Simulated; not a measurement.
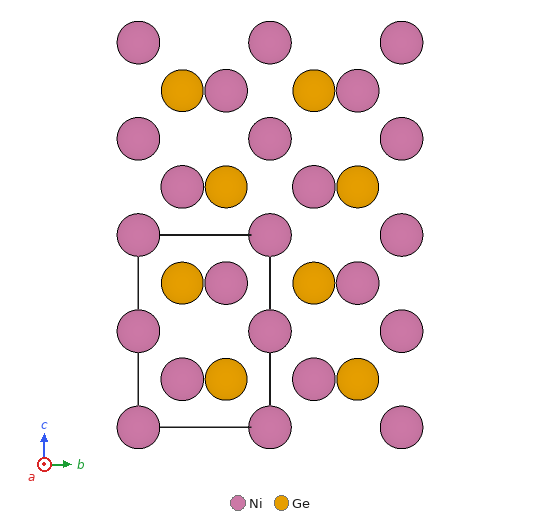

The picture looks along a close-packed row of the hexagonal mesh; c points upwards. Every atom sits on one of the three columns of the mesh; call them A, B, C in the order in which they first turn up. The sequence starts with the first layer at or above the cell's origin.

Ni₂Ge. Coordinates: the geometry relaxed with the program, DFT PBE, scalar-relativistic, plane waves, PAW.

**List the layers of one repeat.**

Ni(A) – Ge(B)+Ni(C) – Ni(A) – Ni(B)+Ge(C) (four layers in 5.10 Å).

Run time: a run of the PBE cell relaxation behind this (6 atoms in its input) needed 1.8 min (wall time) on one thread of Intel Xeon Platinum 8375C (Ice Lake). The host was shared with other jobs. The program was a development build.
